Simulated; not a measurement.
**NbC: density, localisation and related maps**

The calculation's input:

```
crystal:
  lattice:
    - [0.0, 2.2, 2.2]
    - [2.2, 0.0, 2.2]
    - [2.2, 2.2, 0.0]
  atoms:
    - { symbol: Nb, position: [0.0, 0.0, 0.0] }
    - { symbol: C, position: [0.5, 0.5, 0.5] }
basis:
  ecutwfc: 500
kpoints:
  mp_grid: { grid: [20, 20, 20] }
hamiltonian:
  xc: r2scan
scf:
  occupations: { method: gaussian, width: 0.15 }
output:
  forces: true
  stress: true
  eigenvalues: true
  write_density: true
  write_potential: true
  elf: true
  volumetric_format: npy
```

Run with:

```sh
dft run input.yaml --threads 1 --pin off --max-ram 1228MiB --backend cpu --events-out ev --progress --plain --runs-dir out
```

Below, planes, directions and counts refer to the conventional cell (a = 4.40 Å, b = 4.40 Å, c = 4.40 Å, α = 90.00°, β = 90.00°, γ = 90.00°).

Space group Fm-3m; computed pressure about 19 GPa in this cell; computed without spin polarisation.

Method: DFT r2SCAN, scalar-relativistic, plane waves, PAW.

Core electrons are frozen (PAW), and the valence fields are smoothed inside the atomic spheres.

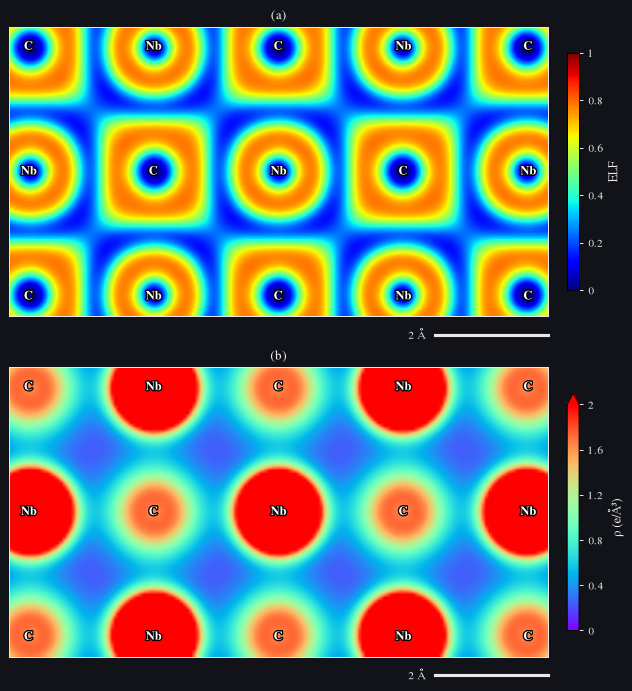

Figure 1. (a) ELF; (b) valence electron density on the (010) plane of the conventional cell.

### Interpret the plot.

- Atoms in the plane: Nb and C.
- Nb–C (2.20 Å): the density is about 0.6 e/Å³ at the midpoint; the ELF peaks at about 0.75 in the valence shell of C, 0.7 Å from its nucleus, and is about 0.25 at the midpoint.
- Between the atoms the lowest density in this plane is 0.24 e/Å³.
- The features right at Nb lie inside the PAW spheres, where the map follows smoothed inner orbitals and isn't to be read closely.

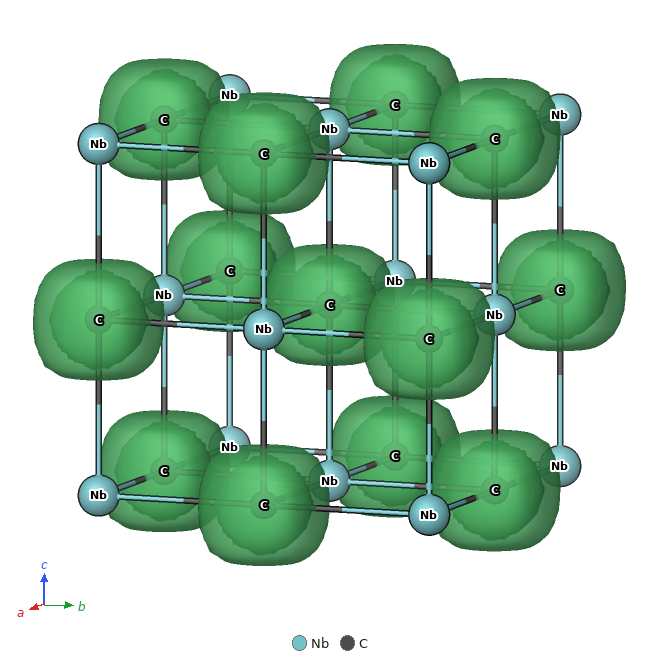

Figure 2. Isosurface of the electron localisation function at 0.75 (green), seen slightly off an axis. Core shells and regions of very low density are left out. Sticks mark near contacts.

### Describe the localisation domains.

The surface consists of four regions wrapped around C (the valence shell of each), counted in one cell of 8 atoms. Regions shared between cells count once.

### Metal or insulator at this level of theory?

It has no gap at the Fermi level at this level of theory.

Cost: the r2SCAN single point behind this (2 atoms in its input) took 7.5 s on one thread (processor not recorded). The program was a development build.
